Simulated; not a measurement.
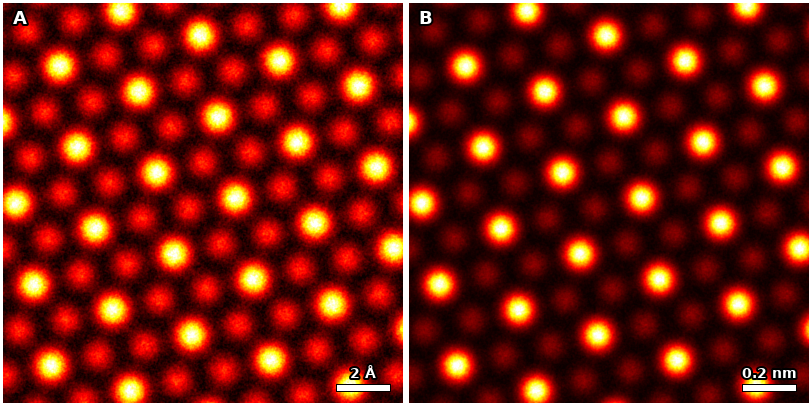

Two simulated images of the same area of MoS₂ (P-3m1, No. 164) along [001], with a probe of 0.92 Å. One is incoherent Z contrast (Z^1.7 per atom), the other the projected potential of neutral atoms blurred by the probe (iDPC-like, thin sample). Brightness is counted from the darkest point of the image. Shot noise was added. Model: the end point of a relaxation at fixed volume with the program, DFT r2SCAN, scalar-relativistic, plane waves, PAW.

Which panel is which, and how can one tell?

Answer. B is the Z-contrast image and A the potential image. The columns of 1 S per repeat reach about 17 % of the brightest peak (1 Mo) in B but about 40 % in A, mainly since the potential grows much more slowly with atomic number.

The r2SCAN fixed-volume relaxation behind this (3 atoms in its input) took 2.2 min of wall time on one thread of Arm Neoverse V1, with a peak memory of 0.65 GiB. The host was shared with other jobs. The program was a development build.
